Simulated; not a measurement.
**Run report: Zr16O31F, geometry relaxation (part 3 of 3)**

Zr16O31F (defect cell, 48 atoms in the cell); DFT PBE, scalar-relativistic, plane waves, PAW, spin-polarised; cutoff 420 eV, 2×2×2 k-mesh, Gaussian smearing of 0.05 eV, collinear spins. The structure derives from an entry of the Crystallography Open Database.

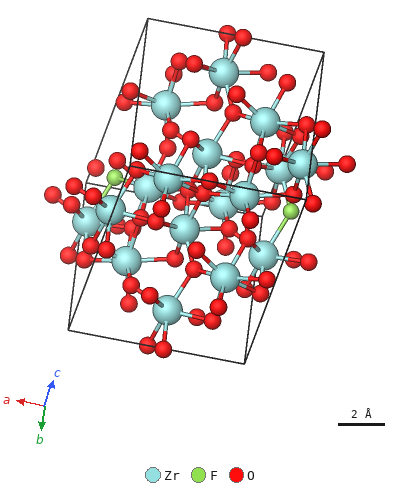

**Figure 1.** The geometry at step 5 of the log (ball-and-stick view of the cell of the calculation, seen at an oblique angle; bonded neighbours outside the cell are drawn too).

### Output, continued
```
--- Forces (eV/Å), atoms counted from 1 ---
  atom   1  Zr     0.00002389    -0.00165804     0.00048484
  atom   2  Zr     0.00163709     0.00177172     0.00544222
  atom   3  Zr    -0.00005714    -0.00160187    -0.00153629
  atom   4  Zr     0.00440977    -0.00356127     0.00146920
  atom   5  Zr     0.00046346     0.00254187    -0.00043127
  atom   6  Zr    -0.00309279     0.00020677     0.00001585
  atom   7  Zr    -0.00243990     0.00047756    -0.00027849
  atom   8  Zr    -0.00269267    -0.00159588     0.00174823
  atom   9  Zr     0.00507681    -0.01043729     0.00507904
  atom  10  Zr     0.00238269    -0.00269921    -0.00065168
  atom  11  Zr    -0.00005948    -0.00106842     0.00359274
  atom  12  Zr     0.00023077     0.00062748     0.00080664
  atom  13  Zr     0.00077795     0.00689830    -0.00315644
  atom  14  Zr     0.00394960     0.00318476     0.00138138
  atom  15  Zr    -0.00033508    -0.00146436    -0.00035863
  atom  16  Zr     0.00160555     0.00076501     0.00039154
  atom  17  F     -0.00952973     0.01496744    -0.00511047
  atom  18  O      0.00068078    -0.00151579    -0.00092588
  atom  19  O     -0.00156944    -0.00010539    -0.00156932
  atom  20  O      0.00221578    -0.00227331    -0.00098584
  atom  21  O     -0.00097312    -0.00087311     0.00226619
  atom  22  O     -0.00378920    -0.00054174    -0.00792001
  atom  23  O      0.00055464     0.00105802     0.00072377
  atom  24  O     -0.00098578     0.00010535     0.00053560
  atom  25  O      0.00037499     0.00128453     0.00156416
  atom  26  O     -0.00204592     0.00117081     0.00078441
  atom  27  O      0.00187026     0.00322223    -0.00125737
  atom  28  O     -0.00023828     0.00078468    -0.00178227
  atom  29  O      0.00010189    -0.00086108     0.00103593
  atom  30  O      0.00176437    -0.00076734     0.00075021
  atom  31  O     -0.00269974    -0.00329532     0.00075171
  atom  32  O     -0.00002593    -0.00003371    -0.00008526
  atom  33  O      0.00633434    -0.01155692     0.00007467
  atom  34  O     -0.00379023    -0.00171354    -0.00267931
  atom  35  O      0.00384431     0.00361700     0.00162700
  atom  36  O     -0.00166837     0.00216102    -0.00012000
  atom  37  O      0.00017631     0.00192573     0.00073008
  atom  38  O     -0.00115331    -0.00119870    -0.00026252
  atom  39  O      0.00148786    -0.00114845     0.00003310
  atom  40  O     -0.00148204    -0.00250945    -0.00159244
  atom  41  O     -0.00258233     0.00028451    -0.00037773
  atom  42  O     -0.00014832    -0.00066768     0.00260022
  atom  43  O     -0.00204208     0.00094183    -0.00137852
  atom  44  O     -0.00061899    -0.00003460     0.00155004
  atom  45  O      0.00109526     0.00348021    -0.00085957
  atom  46  O      0.00329271    -0.00137250    -0.00109112
  atom  47  O     -0.00040883     0.00244751    -0.00096140
  atom  48  O      0.00020195     0.00058014    -0.00020073
  max |Σ_I F_I| component: 1.34e-4 eV/Å
--- Relaxed structure (5 steps of the walk, 5 accepted, 0 SCFs on fresh bases) ---
  F+E_penalty+E_count = -85422.61693454 eV   max|allowed force component| = 1.497e-2 eV/Å
  atoms:
    - { symbol: Zr, position: [0.7327498076298089, 0.3652731317199548, 0.35418971605539484] }
    - { symbol: Zr, position: [0.24503182471392843, 0.859981404631684, 0.3500812973608899] }
    - { symbol: Zr, position: [0.24349747387372067, 0.3610321314886244, 0.8484804963074575] }
    - { symbol: Zr, position: [0.7427990617296762, 0.8626592674594622, 0.8519657027318589] }
    - { symbol: Zr, position: [0.2560923634265194, 0.14129181382123007, 0.14767859369770636] }
    - { symbol: Zr, position: [0.7564017762625885, 0.6397712813267752, 0.14839354774692046] }
    - { symbol: Zr, position: [0.7590420934192217, 0.1420257277437418, 0.6483243519554556] }
    - { symbol: Zr, position: [0.2618365948934612, 0.6438269277718905, 0.6490495374416525] }
    - { symbol: Zr, position: [0.01849925406965297, 0.09910634803594731, 0.37448633153334904] }
    - { symbol: Zr, position: [0.5076635684356146, 0.6124703508582432, 0.36877765352531544] }
    - { symbol: Zr, position: [0.5112538296435537, 0.1112672968341351, 0.8692058646707592] }
    - { symbol: Zr, position: [0.011909216134770584, 0.612148229331569, 0.8646294264094802] }
    - { symbol: Zr, position: [0.9952856874729319, 0.3996382072589746, 0.12295179024725097] }
    - { symbol: Zr, position: [0.4926163593255262, 0.8931234057310969, 0.1309619222847233] }
    - { symbol: Zr, position: [0.4938803609993271, 0.39484950504791017, 0.6346335569984708] }
    - { symbol: Zr, position: [0.9923227683889355, 0.8919271415729202, 0.6355371940953916] }
    - { symbol: F, position: [0.9089760837254897, 0.25573819598653746, 0.2800388253959093] }
    - { symbol: O, position: [0.4079428306480387, 0.760265293676541, 0.2773959166171594] }
    - { symbol: O, position: [0.413109456139268, 0.2638461650578442, 0.7829648688133939] }
    - { symbol: O, position: [0.9089614366807154, 0.7621675791356658, 0.7815534743732662] }
    - { symbol: O, position: [0.2269926952828633, 0.3791347892965458, 0.21990084608993504] }
    - { symbol: O, position: [0.7322788856403822, 0.879939508748167, 0.22083786928646754] }
    - { symbol: O, position: [0.7315307336682779, 0.38113747838209744, 0.7168694335343466] }
    - { symbol: O, position: [0.2312803245169933, 0.8794345072250187, 0.7206950051213858] }
    - { symbol: O, position: [0.980615878164907, 0.013508258756571578, 0.10643840635210156] }
    - { symbol: O, position: [0.4795536878161283, 0.50819443348349, 0.10194963994331796] }
    - { symbol: O, position: [0.4821328359091897, 0.00929012395156533, 0.6029400635683333] }
    - { symbol: O, position: [0.9794398704239229, 0.5086896052709097, 0.5948570819459749] }
    - { symbol: O, position: [0.6630156882383568, 0.13150483087330728, 0.3981984346101143] }
    - { symbol: O, position: [0.1574203546018131, 0.625601641999853, 0.3952571576088394] }
    - { symbol: O, position: [0.15980119040241364, 0.13093259603998442, 0.8996145827308926] }
    - { symbol: O, position: [0.6577456035424086, 0.6295278944155537, 0.8994467002809602] }
    - { symbol: O, position: [0.7408207386584701, 0.38588736397873435, 0.12315773585015641] }
    - { symbol: O, position: [0.2315411095671498, 0.8837788735199906, 0.11090984400543513] }
    - { symbol: O, position: [0.2255277218633817, 0.37875671567179486, 0.604195100460624] }
    - { symbol: O, position: [0.729560121472859, 0.8847015356778527, 0.6139706181262373] }
    - { symbol: O, position: [0.5162809809214313, 0.3691038429999845, 0.38702579249742464] }
    - { symbol: O, position: [0.021633832872268666, 0.8657188301247783, 0.388982825281984] }
    - { symbol: O, position: [0.021742471239719785, 0.3706626226628562, 0.8861580857396816] }
    - { symbol: O, position: [0.5230269835452118, 0.8709701247070436, 0.8898657486244218] }
    - { symbol: O, position: [0.27628696024007604, 0.12976406486449052, 0.40607008780293147] }
    - { symbol: O, position: [0.76768180826713, 0.6356366708866039, 0.40461246787971505] }
    - { symbol: O, position: [0.7750865102967122, 0.13729495606101044, 0.9082870862100956] }
    - { symbol: O, position: [0.27179924722871185, 0.632635013439244, 0.8996953878779819] }
    - { symbol: O, position: [0.48220556900698597, 0.12134925119865902, 0.09917184217956068] }
    - { symbol: O, position: [0.9800246700836575, 0.6212005864463173, 0.09384003209258274] }
    - { symbol: O, position: [0.9809828573613361, 0.11713560369538614, 0.59905746401215] }
    - { symbol: O, position: [0.4817705716544882, 0.6201579346314393, 0.599582163524541] }
--- Löwdin populations: 48 sites ---
  site symbol       q [e]    m [muB]
     0     Zr     10.5700     0.0000
     1     Zr     10.5839     0.0000
     2     Zr     10.5852     0.0000
     3     Zr     10.5802     0.0000
     4     Zr     10.5806     0.0000
     5     Zr     10.5722     0.0000
     6     Zr     10.5766     0.0000
     7     Zr     10.5833     0.0000
     8     Zr     10.5768     0.0000
     9     Zr     10.5756     0.0000
    10     Zr     10.5865     0.0000
    11     Zr     10.5842     0.0000
    12     Zr     10.5760     0.0000
    13     Zr     10.5790     0.0000
    14     Zr     10.5821     0.0000
    15     Zr     10.5867     0.0000
    16      F      7.4450    -0.0000
    17      O      6.6606    -0.0000
    18      O      6.6686    -0.0000
    19      O      6.6630    -0.0000
    20      O      6.6715    -0.0000
    21      O      6.6758    -0.0000
    22      O      6.6746    -0.0000
    23      O      6.6698    -0.0000
    24      O      6.6709    -0.0000
    25      O      6.6710    -0.0000
    26      O      6.6686    -0.0000
    27      O      6.6747    -0.0000
    28      O      6.6733    -0.0000
    29      O      6.6761    -0.0000
    30      O      6.6635    -0.0000
    31      O      6.6633    -0.0000
    32      O      6.6790    -0.0000
    33      O      6.6712    -0.0000
    34      O      6.6779    -0.0000
    35      O      6.6687     0.0000
    36      O      6.6452    -0.0000
    37      O      6.6504    -0.0000
    38      O      6.6569    -0.0000
    39      O      6.6661    -0.0000
    40      O      6.6632    -0.0000
    41      O      6.6662    -0.0000
    42      O      6.6716    -0.0000
    43      O      6.6694    -0.0000
    44      O      6.6713    -0.0000
    45      O      6.6619    -0.0000
    46      O      6.6619    -0.0000
    47      O      6.6646    -0.0000
  spilling = 0.004118 (of n_electrons = 385.000000)
settings of this run that can trade accuracy for cost: output.eigenvalues: false. Do not mix this run's numbers with those of runs without the same settings; the input reference describes each key
```

### Trajectory as extended XYZ (Å, eV, eV/Å), 2 of the 5 frames kept, from step=1 to step=5
```
48
Lattice="-5.2600 5.0680 5.0770 5.2600 -5.0680 5.0770 5.2600 5.0680 -5.0770" Properties=species:S:1:pos:R:3:forces:R:3 step=1 energy=-85421.38398
Zr   -0.1911    3.6687    3.8645    3.3488  -0.1704  -2.0203
Zr    5.1022   -1.3532    3.8077   -0.1330   0.3699   0.1811
Zr    5.1022    3.7148   -1.2692    0.0520   0.3787   0.2643
Zr    5.1022    3.7148    3.8077   -0.4038  -0.0180  -0.3141
Zr    0.1578    1.3532    1.2692    0.1282   0.0396   0.3686
Zr    0.1578    1.3532    6.3463    0.2789  -0.4803   0.3861
Zr    0.1578    6.4212    1.2692   -0.0575  -0.7237   0.3345
Zr    5.4178    1.3532    1.2692    0.3177   0.4920   0.6608
Zr    2.4757    1.3496   -1.2675   -1.4543   2.6565  -0.9437
Zr    2.4722    1.3532    3.8077    0.1021  -0.1924  -0.0383
Zr    2.4722    6.4212   -1.2692    0.0818  -1.0346  -0.4474
Zr    7.7322    1.3532   -1.2692   -0.1817  -0.1807   0.2111
Zr   -2.4852    3.6838    6.3077   -0.3286  -0.1437   3.7257
Zr    2.7878   -1.3532    6.3463   -0.0477   0.2721  -0.3268
Zr    2.7878    3.7148    1.2692   -0.1190   0.1785   0.3383
Zr    2.7878    3.7148    6.3463   -0.0286   0.2834   0.2308
F    -1.9002    4.7110    4.5589   -0.1416   0.0567  -0.1957
O     3.3611   -0.3446    4.5388   -0.1252   0.0775   0.0654
O     3.3611    4.7234   -0.5382   -0.2583   0.3832  -0.1167
O     3.3611    4.7234    4.5388   -0.1781   0.1793  -0.0446
O     1.9270    0.3847    1.9917    0.2540  -0.9332  -0.5435
O     1.8753    0.3543    7.1063    0.6881  -0.4963   0.1966
O     1.8989    5.4126    2.0003    0.1614   0.1087   0.0894
O     7.1589    0.3446    2.0003    0.3133  -0.1632   0.0673
O    -4.4907    5.3832    4.5559    0.1696  -0.2227   0.0357
O     0.7311    0.3446    4.5388   -0.1673  -0.1415   0.0168
O     0.7311    5.4126   -0.5382   -0.1662   0.0568   0.0184
O     0.6998    5.4623    4.5827   -0.7142  -1.0376  -0.7602
O    -0.7013    4.6828    2.0063   -0.2253   0.6929   0.4451
O     4.5196   -0.3033    1.9938   -0.1494  -0.5283  -0.2867
O     4.5289    4.7234   -3.0767    0.2313   0.1902  -0.0688
O     4.5289    4.7234    2.0003    0.2523   0.2180   0.1738
O    -1.1620    2.3087    5.0360   -1.2586   0.3654   0.2203
O     4.0555   -2.7215    5.0770   -0.0438  -0.1500  -0.1688
O     4.0580    2.4188    0.0384   -0.1601  -1.1041  -0.5331
O     4.0555    2.3465    5.0770    0.2119   0.0869  -0.0581
O     1.2045    2.7215    2.5385   -0.2397   0.1912   0.3570
O     6.4645   -2.3465    2.5385    0.2692  -0.0711   0.0710
O     6.4645    2.7215   -2.5385    0.2714   0.1719  -0.3877
O     6.4645    2.7215    2.5385    0.1590   0.1965   0.1505
O     1.4255    2.7215    0.0000   -0.1372  -0.1596  -0.3534
O     1.4255    2.7215    5.0770   -0.1317   0.1536  -0.0711
O     1.4958    7.7782    0.0047   -0.7315   0.1567  -0.4526
O     6.6855    2.7215    0.0000    0.1080   0.1952  -0.1604
O    -1.4272    2.3784    2.5416   -0.0607  -0.2851   0.0864
O    -1.4255    2.3465    7.6155    0.0195   0.2366  -0.5431
O    -1.4255    7.4145    2.5385    0.1437  -0.2932   0.0412
O     3.8345    2.3465    2.5385    0.0801   0.1423   0.0986
48
Lattice="-5.2600 5.0680 5.0770 5.2600 -5.0680 5.0770 5.2600 5.0680 -5.0770" Properties=species:S:1:pos:R:3:forces:R:3 step=5 energy=-85422.61693
Zr   -0.0699    3.6574    3.7764    0.0000  -0.0017   0.0005
Zr    5.0761   -1.3424    3.8328    0.0016   0.0018   0.0054
Zr    5.0812    3.7044   -1.2385   -0.0001  -0.0016  -0.0015
Zr    5.1118    3.7103    3.8255    0.0044  -0.0036   0.0015
Zr    0.1729    1.3302    1.2678    0.0005   0.0025  -0.0004
Zr    0.1671    1.3431    6.3350   -0.0031   0.0002   0.0000
Zr    0.1647    6.4127    1.2832   -0.0024   0.0005  -0.0003
Zr    5.4233    1.3535    1.3028   -0.0027  -0.0016   0.0017
Zr    2.3938    1.4894   -1.3042    0.0051  -0.0104   0.0051
Zr    2.4911    1.3378    3.8146    0.0024  -0.0027  -0.0007
Zr    2.4681    6.4323   -1.2524   -0.0001  -0.0011   0.0036
Zr    7.7052    1.3399   -1.2214    0.0002   0.0006   0.0008
Zr   -2.4864    3.6419    6.4578    0.0008   0.0069  -0.0032
Zr    2.7955   -1.3661    6.3705    0.0040   0.0032   0.0014
Zr    2.8173    3.7182    1.2900   -0.0003  -0.0015  -0.0004
Zr    2.8148    3.7297    6.3397    0.0016   0.0008   0.0004
F    -1.9630    4.7298    4.4915   -0.0095   0.0150  -0.0051
O     3.3123   -0.3797    4.5227    0.0007  -0.0015  -0.0009
O     3.3333    4.7245   -0.5382   -0.0016  -0.0001  -0.0016
O     3.3388    4.7049    4.5164    0.0022  -0.0023  -0.0010
O     1.9569    0.3434    1.9609   -0.0010  -0.0009   0.0023
O     1.9383    0.3709    7.0640   -0.0038  -0.0005  -0.0079
O     1.9277    5.4089    2.0095    0.0006   0.0011   0.0007
O     7.2001    0.3676    1.9801   -0.0010   0.0001   0.0005
O    -4.5271    5.4407    4.5068    0.0004   0.0013   0.0016
O     0.6869    0.3715    4.4972   -0.0020   0.0012   0.0008
O     0.6843    5.4521   -0.5662    0.0019   0.0032  -0.0013
O     0.6528    5.4005    4.5351   -0.0002   0.0008  -0.0018
O    -0.7012    4.7118    2.0121    0.0001  -0.0009   0.0010
O     4.5417   -0.3696    1.9687    0.0018  -0.0008   0.0008
O     4.5801    4.7056   -3.0913   -0.0027  -0.0033   0.0008
O     4.5827    4.7014    1.9690    0.0000   0.0000  -0.0001
O    -1.2191    2.4230    5.0950    0.0063  -0.0116   0.0001
O     4.0142   -2.7435    5.0994   -0.0038  -0.0017  -0.0027
O     3.9841    2.2855    0.0005    0.0038   0.0036   0.0016
O     4.0455    2.3253    5.0785   -0.0017   0.0022  -0.0001
O     1.2616    2.7073    2.5302    0.0002   0.0019   0.0007
O     6.4859   -2.3065    2.5302   -0.0012  -0.0012  -0.0003
O     6.4965    2.7227   -2.5068    0.0015  -0.0011   0.0000
O     6.5109    2.7465    2.5595   -0.0015  -0.0025  -0.0016
O     1.3652    2.8005   -0.0001   -0.0026   0.0003  -0.0004
O     1.4337    2.7198    5.0704   -0.0001  -0.0007   0.0026
O     1.4228    7.8355    0.0208   -0.0020   0.0009  -0.0014
O     6.6304    2.7309    0.0241   -0.0006   0.0000   0.0015
O    -1.3765    2.3314    2.5608    0.0011   0.0035  -0.0009
O    -1.3938    2.2941    7.6530    0.0033  -0.0014  -0.0011
O    -1.3928    7.4140    2.5337   -0.0004   0.0024  -0.0010
O     3.8817    2.3373    2.5504    0.0002   0.0006  -0.0002
```

The run behind this (48 atoms in its input) took 2.3 min of wall time on 4 threads of Intel Xeon 6975P-C (Granite Rapids), with a peak memory of 3.7 GiB. Launch command: `dft run input.yaml --threads 4 --pin off --max-ram 10240MiB --backend cpu --events-out ev --progress --plain --runs-dir out`. The host was shared, and the program was a development build.
